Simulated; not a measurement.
Sn$_{17}$O$_{32}$: several calculations on one system

Part 1: Relaxation

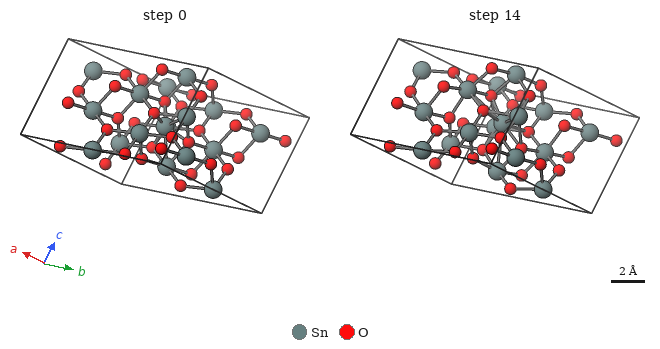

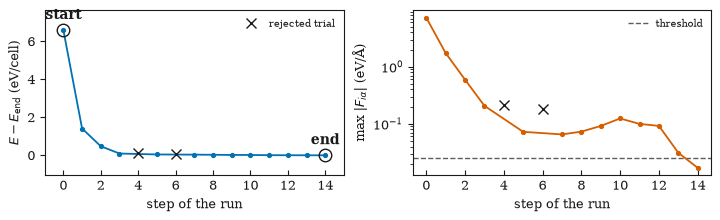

First and last geometry of a relaxation of a defect cell of composition Sn17O32, with the history of the run. The picture is a ball-and-stick view of the cell of the calculation (origin shifted), seen from a free direction.

Case: Sn interstitial, charge +0, atoms relaxed at the host's cell.

All numbers below come from DFT PBE, scalar-relativistic, plane waves, PAW. (plane-wave cutoff 420 eV; k-point mesh 2 × 2 × 2; occupations gaussian; smearing width 0.01 eV; mesh shifted by (0.5, 0.5, 0.5); no spin polarisation; atoms relaxed in a fixed cell; force threshold 0.025 eV/Å; at most 45 steps)

Did the run converge, and what did it change?

It converged. The atom that moves furthest is a Sn atom (0.53 Å along [0 1 1]). Largest moves by element: Sn 0.53 Å, O 0.47 Å. The cell doesn't change. Some distances before and after: Sn–Sn 2.546 → 3.043 Å, O–Sn 2.993 → 2.533 Å, O–Sn 2.093 → 2.512 Å, O–Sn 1.927 → 2.312 Å. Among the angles between lasting bonds that change: Sn–O–Sn 116.9° → 95.5°, Sn–O–Sn 129.2° → 139.4°, Sn–O–Sn 78.5° → 87.8°. Over 12 accepted moves (14 points after the start) the energy falls by 6.593 eV per cell of the calculation. Largest force component: 7.3 eV/Å at the start, 0.017 eV/Å at the end. The line search rejected the trial steps at points 4, 6 of the run, counted from 0. The run took 8.7 min on 4 threads of Arm Neoverse V2 (shared host), peak memory 3.1 GiB.

Part 2: Relaxation

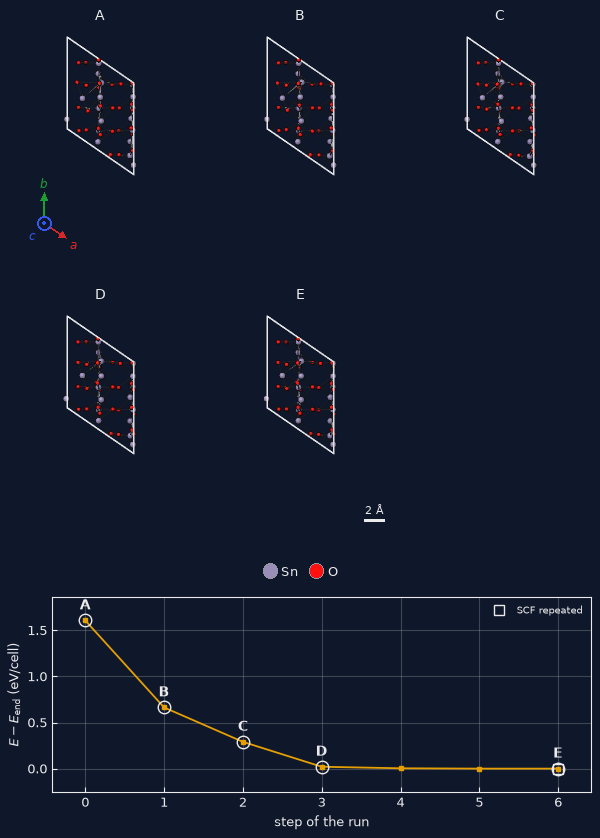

Frames of a relaxation of a defect cell of composition Sn17O32 (cell charge +2), marked on the history of the run. The picture is a ball-and-stick view of the cell of the calculation (origin shifted), seen along the c axis.

Case: Sn interstitial, charge +2, atoms relaxed at the host's cell.

The calculation used DFT PBE, scalar-relativistic, plane waves, PAW. (plane-wave cutoff 420 eV; k-point mesh 2 × 2 × 2; occupations gaussian; smearing width 0.01 eV; mesh shifted by (0.5, 0.5, 0.5); no spin polarisation; atoms relaxed in a fixed cell; force threshold 0.025 eV/Å; at most 45 steps)

Describe the path.

The largest moves, 0.36 Å, are those of O atoms. By element the largest moves are O 0.36 Å, Sn 0.26 Å. The cell doesn't change. Near-neighbour distances that change, for instance: O–Sn 2.533 → 2.138 Å, O–Sn 2.227 → 2.003 Å, O–Sn 2.312 → 2.138 Å, O–Sn 2.117 → 2.238 Å. Among the angles between lasting bonds that change: Sn–O–Sn 118.2° → 132.2°, O–Sn–O 95.0° → 81.8°, O–Sn–O 94.3° → 81.8°. After 5 accepted moves (6 points after the start) the energy has fallen by 1.607 eV per cell of the calculation. The largest force component goes from 1.4 to 0.0059 eV/Å. 1 step only repeated the SCF at the same geometry. From step 0 to 1: O atoms move most (0.14 Å), energy −0.943 eV per cell of the calculation. From step 1 to 2: O atoms move most (0.19 Å), energy −0.373 eV per cell of the calculation. From step 2 to 3: a Sn atom moves most (0.18 Å), energy −0.270 eV per cell of the calculation. From step 3 to 6: Sn atoms move most (0.04 Å), energy −20.3 meV per cell of the calculation.

Limits of the set-up: the cell is charged, on a uniform background, and energies carry no finite-size correction.

Part 3: Defect

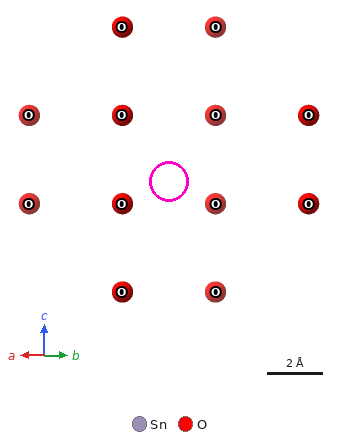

Perfect SnO₂. Style: ball-and-stick. Shown: the atoms within 6.0 Å of one point, in a slice 3.4 Å thick across the line of sight, along [110].

These are results of DFT PBE, scalar-relativistic, plane waves, PAW, not measurements. Set-up: plane-wave cutoff 420 eV; k-point mesh 2 × 2 × 2; occupations gaussian; smearing width 0.01 eV; mesh shifted by (0.5, 0.5, 0.5); collinear spin. The cell is small and the k-mesh coarse, so the numbers are rough. A uniform background neutralises the charged cell. The axes drawn are those of the host's conventional cell.

An extra tin atom is put between the host's atoms (an interstitial) at the ringed place, in charge state +3. The supercell has 48 sites, and the atoms are relaxed at the host's cell.

How do the neighbours respond?

The Sn atom starts with 4 O at 1.93 Å around its place and ends with 6 O at 2.00 to 2.13 Å. Of the host's atoms, a tin atom moves furthest from its site, by 0.48 Å.

The relaxed defect, seen from the same direction:

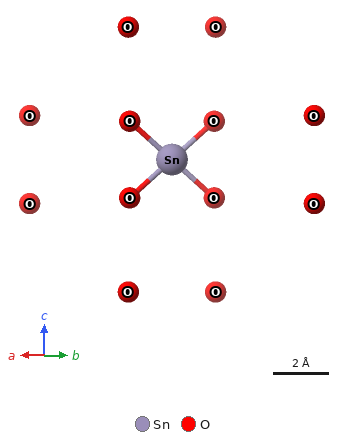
